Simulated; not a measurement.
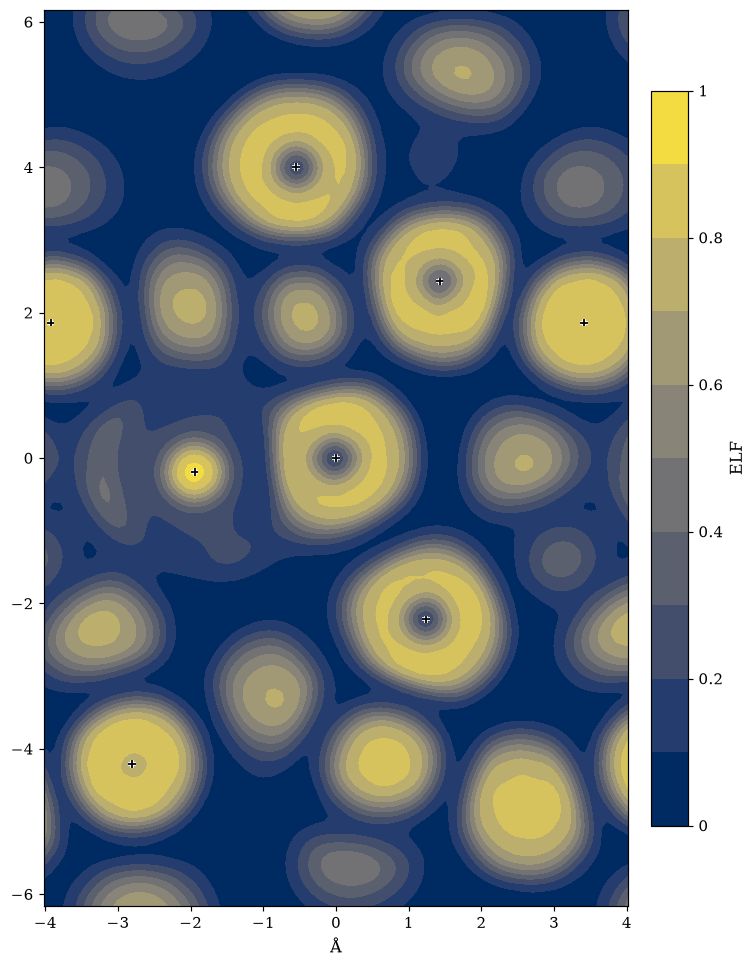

The ELF on a plane through atoms (crosses mark nuclei in the plane).

Theory: DFT PBE, scalar-relativistic, plane waves, PAW.

Candidates:
A. Hf$_{8}$CuO$_{16}$ (cell with a defect), a = 6.78 Å, b = 7.33 Å, c = 7.33 Å, α = 90.57°, β = 116.24°, γ = 116.24°. Spin-polarised.
B. SiO$_{2}$, a = 5.02 Å, b = 5.02 Å, c = 5.51 Å, α = 90.00°, β = 90.00°, γ = 120.00°. Space group P3₂21.
C. TiO$_{2}$ (slab), a = 5.10 Å, b = 5.52 Å, c = 23.88 Å, α = 90.00°, β = 90.00°, γ = 90.00°. Computed without spin polarisation.

> Which candidate gave the map?

Candidate A: Hf$_{8}$CuO$_{16}$ on the (110) plane of the calculation cell, which holds Hf, O and Cu. Cu–O (1.95 Å): the ELF peaks at about 0.80 in the valence shell of O, 0.6 Å from its nucleus, and is about 0.20 at the midpoint; no localised pair shows between them. Hf–O (2.06 Å): the ELF peaks at about 0.85 in the valence shell of O, 0.6 Å from its nucleus, and drops to about 0.20 between the two atoms; no shared electron pair shows on this line.

Wall time of the runs: PBE single point (9 atoms), 4.8 s on 2 threads; PBE relaxation (2 runs, 24 to 25 atoms), 59 s to 8.8 min each on 4 threads. They ran on Intel Xeon Platinum 8259CL (Skylake/Cascade Lake). The times give a sense of scale, and aren't a controlled comparison. The hosts were shared, so the times are rough. The program was a development build.
